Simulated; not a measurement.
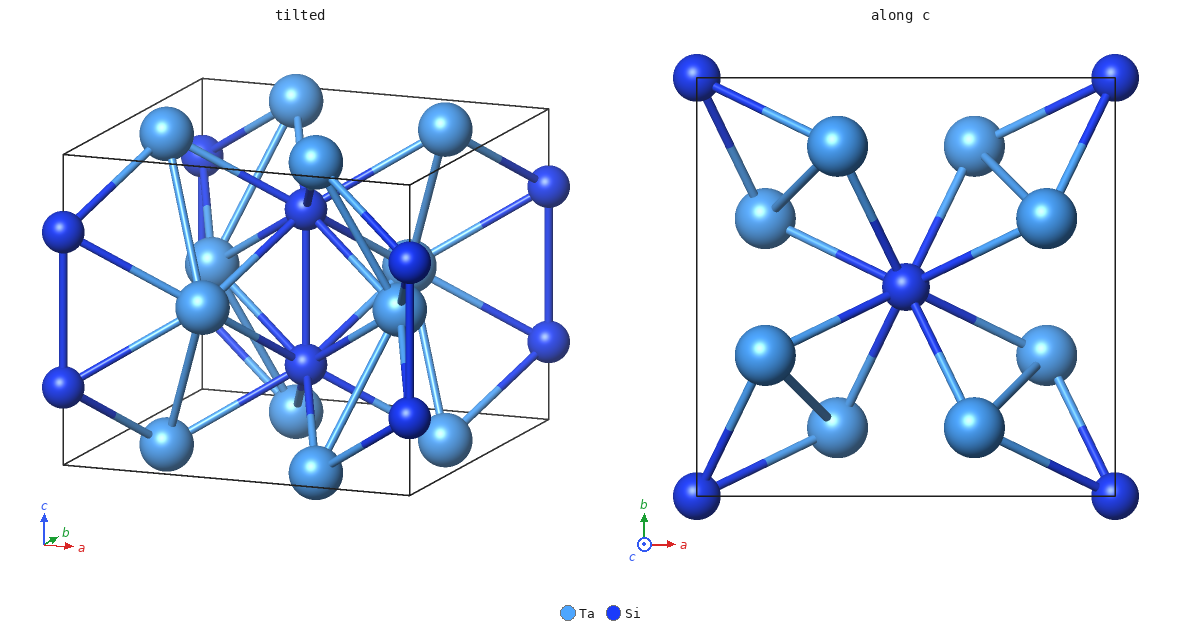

Structure drawing (ball-and-stick), viewed slightly off an axis and along the c axis. The parallelepiped is the conventional unit cell. Cell: a = 5.921 Å, b = 5.921 Å, c = 5.049 Å, α = 90.00°, β = 90.00°, γ = 90.00°.

Characterise what is shown.

The stoichiometry is Ta₂Si. Space group I4/mcm (No. 140), lattice body-centred tetragonal. In the cell are 8 Ta, 4 Si, which makes 4 formula units. Neighbours within bonding distance: Ta 7 and Si 10. Not all metal-metal contacts are counted.

Its origin is a structure listed in the Materials Project. The cell was then strained or its atoms displaced on purpose. An electronic-structure calculation with the program was run on it.

At this level of theory the run's own cell isn't at rest (compressed, at 22 GPa), so its distances can differ from those at equilibrium, the more so the softer the solid.

Timing: the r2SCAN single point behind this (6 atoms in its input) took 20 s on 2 threads of virtual AMD Turin (Zen 5), with a peak memory of 0.92 GiB. The host was shared, so the time is rough. The program was a development build.
